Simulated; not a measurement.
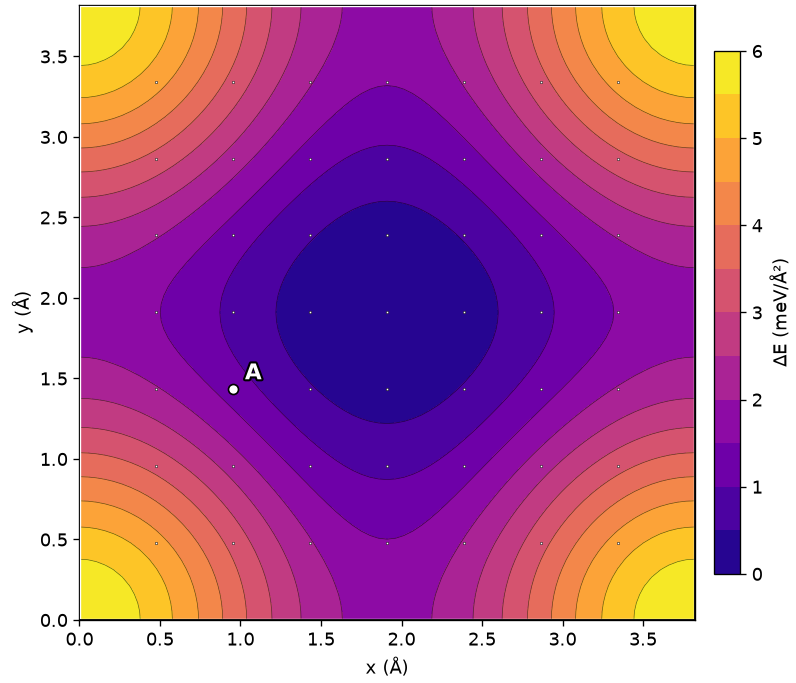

A bilayer of two SnO sheets (8 atoms in the cell). The upper layer of a bilayer is slid over the lower one; relaxed at each slide: nothing; the origin of the map has Sn5 above Sn4; the distance between the facing planes is held at 4.20 Å. Places are given modulo a cell vector. The map is drawn in real space over the plane of the slide. The grid has 8 × 8 points; 15 points were computed and 49 follow by symmetry. Energies are in meV/Å², from the lowest grid point. At a held distance the lowest stacking need not be the one that binds best once the distance relaxes. Method: DFT PBE+D3(BJ), scalar-relativistic, plane waves, PAW. Settings: cutoff 420 eV, k-mesh 7×7×1, gaussian smearing 0.05 eV, no spin polarisation.

Drawn: filled contours, dots at the grid points, the outline of one cell of the plane, the point A. Between grid points the surface is interpolated.

Question: Which way does the force act at A, and how strong is it?

Answer: A, at (2/8, 3/8) of the cell vectors, is not a stationary point. The computed force is 0.035 eV/Å in the plane, pointing up and right in the picture (components 0.025 and 0.024 eV/Å, for the cell of 14.59 Å², or 2.4 meV/Å² for each Å).

PAW datasets: the set soft_1.

A run of the calculation behind this (8 atoms in its input) took 3.2 min of wall time on 2 threads of AMD EPYC 7R43 (Zen 3). Launch command: `dft run input.yaml --threads 2 --pin off --max-ram 6144MiB --backend cpu --events-out ev --progress --plain --runs-dir out`. The host was shared, so the time is rough. The program was a development build.
